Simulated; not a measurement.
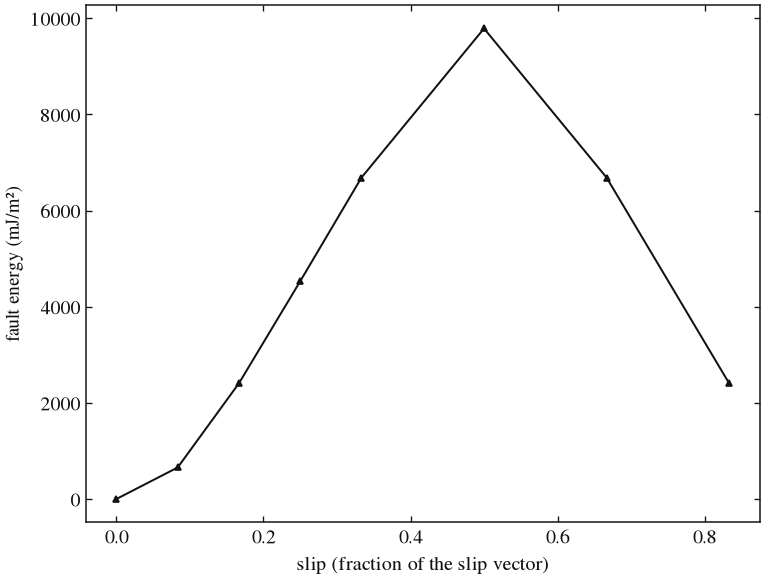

Caption: Fault energy against slip for BaTiO₃, space group Pm-3m (No. 221).

The points at slip 0.6667 and 0.8333 follow from computed ones by symmetry.

The highest fault energy among the points, the barrier to rigid slip along this vector, is 9790 mJ/m² at slip 0.5; no local minimum, hence no metastable fault, shows among the points.

Method: rigid slide of a crystal across a plane by tilting cell vector c, one fault a cell, unrelaxed, by plane-wave density functional theory with PAW datasets, free energies less that of the undisturbed cell; scalar-relativistic. Level: r2SCAN, no spin polarisation.

```tsv
setting	value
wave cutoff	500 eV
k mesh	7×7×3
occupations	Gaussian
smearing width	0.05 eV
k shift	(0, 0, 0) (mesh steps)
start	relaxed
height of the cut	0 (fraction of cell vector c)
slip vector	(1, -1) (multiples of cell vectors a and b)
```

The given structure:
```
CELL_PARAMETERS angstrom
-3.99397 0.00000 0.00000
0.00000 -3.99397 0.00000
0.00000 0.00000 11.98231
ATOMIC_POSITIONS crystal
Ba 0.00000 0.00000 0.91665
Ba 0.00000 0.00000 0.24998
Ba 0.00000 0.00000 0.58332
Ti 0.50000 0.50000 0.08332
Ti 0.50000 0.50000 0.41665
Ti 0.50000 0.50000 0.74998
O 0.50000 0.50000 0.24998
O 0.50000 0.50000 0.58332
O 0.50000 0.50000 0.91665
O 0.50000 0.00000 0.08332
O 0.50000 0.00000 0.41665
O 0.50000 0.00000 0.74998
O 0.00000 0.50000 0.08332
O 0.00000 0.50000 0.41665
O 0.00000 0.50000 0.74998
```

Caveats: atoms far too close at some points of the scan; odd k mesh can miss points on the zone edge.

Time and hardware: 6 of the runs behind this (r2SCAN single point; inputs of 15 atoms) needed 20 s to 1.9 min of wall time each (median 75 s), on 2 threads of Arm Neoverse V1. Launch command: `dft run input.yaml --threads 2 --pin off --max-ram 5120MiB --backend cpu --events-out ev --progress --plain --runs-dir out`. The hosts were shared, and the program was a development build.
